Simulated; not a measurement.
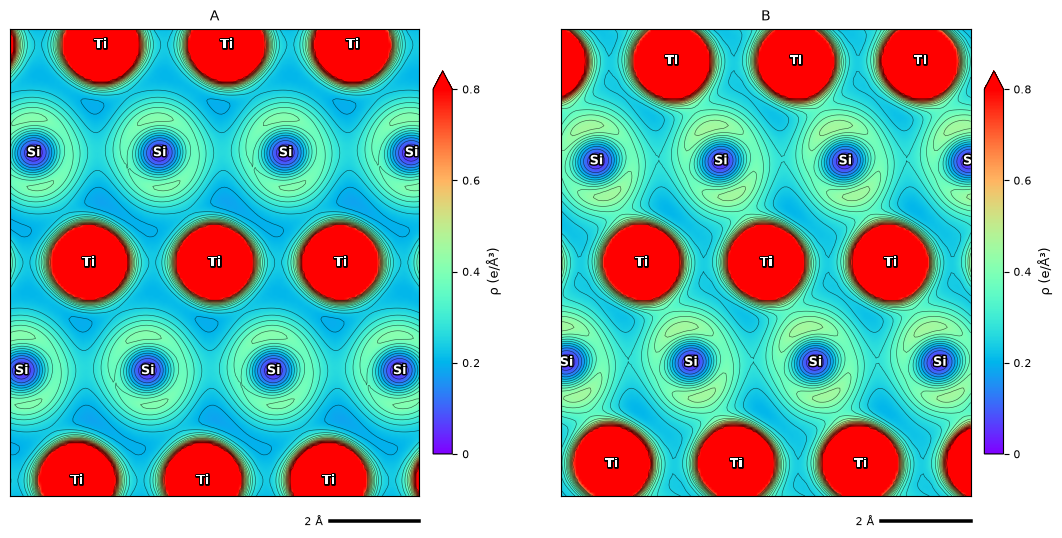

TiSi. The valence electron density of two cells that differ in size and shape, on the (11̄0) plane of each (indices in the axes of the calculation cell), at one length scale and on one colour scale; one has 13.6 and the other 15.8 Å³ an atom.

Space group Amm2; a cell that goes back to a database of computed crystals (as listed there, or changed since), not necessarily the ambient phase; computed without spin polarisation.

The calculation used an electronic-structure code, DFT PBEsol, scalar-relativistic, plane waves, PAW.

In a PAW calculation such maps are meaningful between the atoms, not at the nuclei.

**Which panel shows the smaller cell, and what does the compression change?**

Panel B is the smaller cell, by 14 % in volume. From the larger cell to the smaller, the shortest Ti–Si contact goes from 2.75 to 2.49 Å, and the density at its midpoint from 0.25 to 0.36 e/Å³; Ti–Ti goes from 2.82 to 2.78 Å; the pressure goes from −13 to 11 GPa.

Run times: of two timed runs behind this (PBEsol single point; inputs of 2 atoms), the shorter took 29 s of wall time and the longer 32 s, on one thread of Arm Neoverse V1. The hosts were shared, and the program was a development build.
